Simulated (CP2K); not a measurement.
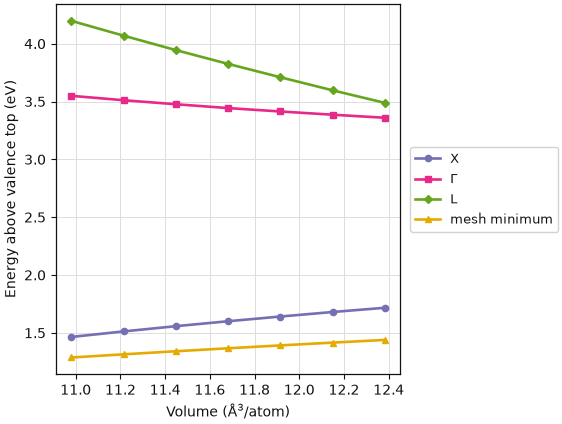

Lowest conduction level at each named k point, counted from the valence-band top at Γ, and the lowest one over the whole k mesh (the mesh minimum, which lies off these points).

System: zincblende BP, space group F-43m (No. 216), 2 atoms in the primitive cell. The cell is scaled uniformly. Computed with CP2K: PBE, POTENTIAL_UZH P GTH-PBE-q5, B GTH-PBE-q3; TZVP-MOLOPT-PBE-GTH basis, no spin polarisation, no spin-orbit coupling, 10×10×10 k mesh, Fermi-Dirac smearing of 0.05 eV.

**How does each level move from 10.98 Å³/atom to 12.38 Å³/atom?**

X rises by 0.26 eV, Γ falls by 0.19 eV, L falls by 0.71 eV and the mesh minimum rises by 0.15 eV.

**What are the deformation potentials dE/d ln V?**

Straight lines against ln V have slopes of +2.1 eV at X, −1.6 eV at Γ, −5.9 eV at L and +1.3 eV at the mesh minimum.

The values:
```csv
volume,X (eV),Γ (eV),L (eV),mesh minimum (eV)
10.98 Å³/atom,1.46,3.55,4.20,1.29
11.21 Å³/atom,1.51,3.51,4.07,1.31
11.45 Å³/atom,1.56,3.48,3.94,1.34
11.68 Å³/atom,1.60,3.44,3.83,1.37
11.92 Å³/atom,1.64,3.41,3.71,1.39
12.15 Å³/atom,1.68,3.39,3.60,1.42
12.38 Å³/atom,1.72,3.36,3.49,1.44
```

The basis of atomic orbitals isn't converged, which shifts gaps and empty levels. LDA, GGA and most meta-GGA functionals understate gaps.

Run times: 7 timed runs behind this (PBE single point; inputs of 2 atoms) took 27 to 41 s of wall time each (median 29 s), on one thread of Arm Neoverse V1. Launch command of the longest: `OMP_NUM_THREADS=1 cp2k.psmp -i bp_scf.inp -o bp_scf.out`. The hosts were shared with other jobs, which can slow a run.
